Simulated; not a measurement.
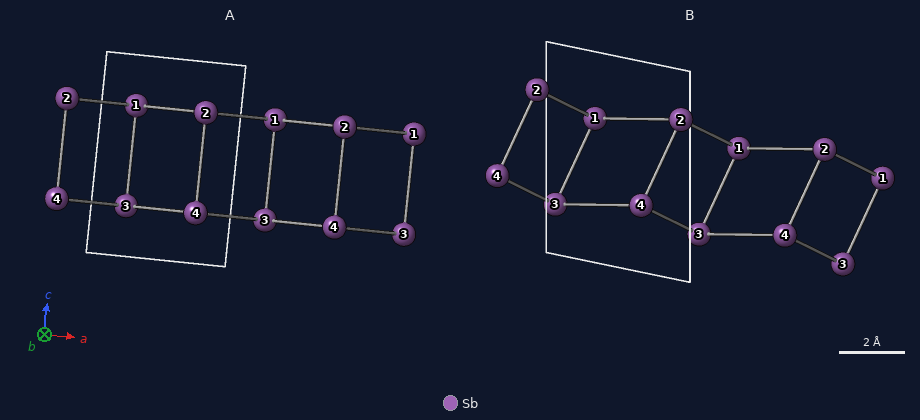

Two geometries of crystalline Sb (set up in P2_1/m), drawn at one scale. One is the start of a relaxation, the other its converged end. The picture is a ball-and-stick view of the cell of the calculation, repeated 2 × 1 × 1 with one cell outlined, seen along the b axis.

Computed with Kohn-Sham DFT of a periodic cell, PBEsol, built-in PAW. Set-up: plane-wave cutoff 420 eV; k-point mesh 6 × 6 × 4; occupations fermi-dirac; smearing width 0.05 eV; target pressure 0 GPa; no spin polarisation; cell and atoms relaxed; force threshold 0.01 eV/Å; at most 40 steps.

> Which of the two is the end point?

Structure A is the relaxed one. The run lets cell and atoms move. The largest moves relative to the cell, 0.81 Å, are those of Sb2 and Sb3. Sb3 goes along +a. The volume changes by −9.6 %, with a 4.528 → 4.303 Å (−5.0 %), b 4.421 → 4.301 Å (−2.7 %), c 6.500 → 6.223 Å (−4.3 %), β 101.7° → 90.0°. Among the contacts that change: Sb1–Sb3 4.043 → 3.111 Å, Sb1–Sb2 3.448 → 3.042 Å, Sb1–Sb3 (another image) 2.917 → 3.112 Å, Sb1–Sb2 (another image) 2.978 → 3.042 Å. New near contacts form: Sb1–Sb3 (4.04 → 3.11 Å), Sb2–Sb4 (4.04 → 3.11 Å). Bond angles that change, for instance: Sb2–Sb1–Sb2 160.0° → 180.0°, Sb1–Sb3–Sb4 71.7° → 90.0°, Sb2–Sb1–Sb3 108.3° → 90.0°. The space group (tolerance 0.01 Å) goes from P2_1/m (No. 11) to P4/mmm (No. 123). Over 12 accepted moves (13 points after the start) the energy falls by 91.9 meV per atom. The largest force component goes from 0.13 to 0.0014 eV/Å. Pressure: −2.36 GPa at the start and −0.01 GPa at the end. At 1 point the geometry stayed and the basis and grid were re-selected for the new cell (energy shift of 0.4 meV per atom at most each time).

Run time: the PBEsol cell relaxation behind this (4 atoms in its input) took 92 s on 2 threads of Intel Xeon Platinum 8259CL (Skylake/Cascade Lake), with a peak memory of 0.58 GiB. Launch command: `dft run input.yaml --threads 2 --pin off --max-ram 5632MiB --backend cpu --events-out ev --progress --plain --runs-dir out`. The host was shared, so the time is rough. The program was a development build.
